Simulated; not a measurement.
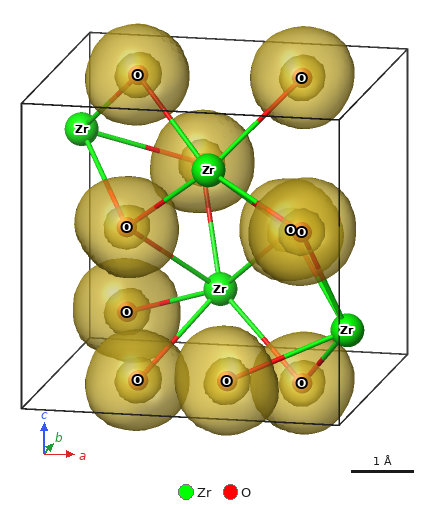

*ZrO₂. Isosurface of the ELF at 0.7 (yellow), seen slightly off an axis. Core shells and regions of very low density are left out. Sticks mark near contacts.*

Space group Pca2₁; a cell that goes back to a database of computed crystals (as listed there, or changed since), not necessarily the ambient phase; started from the database structure prototype, which need not be the ambient phase.

Level of theory: DFT, PBEsol, plane waves, PAW.

Core electrons are frozen (PAW), and the valence fields are smoothed inside the atomic spheres.

**Describe the localisation domains.**

The surface consists of eight regions wrapped around O (the valence shell of each), counted in one cell of 12 atoms. Regions shared between cells count once. Along the contacts the grid gives the following. Zr–O (2.03 Å): the ELF peaks at about 0.85 in the valence shell of O, 0.6 Å from its nucleus, and drops to about 0.25 between the two atoms: no shared electron pair shows on this line. Zr–O (2.13 Å): the ELF peaks at about 0.85 in the valence shell of O, 0.6 Å from its nucleus, and drops to about 0.20 between the two atoms; no localised pair shows between them.

**Does the calculation give a band gap?**

It is gapped, with a Kohn–Sham gap of 3.9 eV at the computed k-points, an upper bound to the gap of this method.

Cost: the PBEsol relaxation behind this (12 atoms in its input) took 5.6 s (wall time) on one NVIDIA H100 GPU, with 2 threads of AMD EPYC 7R13 (Zen 3). The host was shared with other jobs. The program was a development build.
